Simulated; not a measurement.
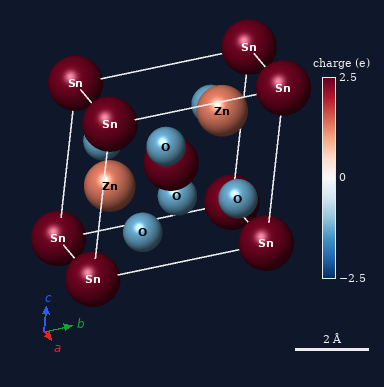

This spheres-only model is shown slightly off an axis. The cell (the run's own, in a reduced setting) is outlined; an atom on or near a face, edge or corner is repeated at each equivalent position. The atoms of this ZnSnO$_{3}$ cell are coloured by their Bader charge.

Method: DFT PBE, scalar-relativistic, plane waves, PAW; a cutoff energy of 420 eV, k-points about 0.24 Å⁻¹ apart, Gaussian smearing of 0.02 eV, no spin polarisation.

Q: Summarise the charge transfer.

A: Most positive: Sn; most negative: O. Charges: about Zn +1.3 e; Sn +2.4 e; O -1.2 e.

Its origin is a structure listed in the Materials Project. Earlier steps of the study may have refined or changed the cell and positions. It was run through an electronic-structure code as a DFT input.

Cost: the PBE single point behind this (10 atoms in its input) took 96 s (wall time) on 2 threads of Intel Xeon Platinum 8375C (Ice Lake), with a peak memory of 0.83 GiB. The host was shared, so the time is rough. The program was a development build.
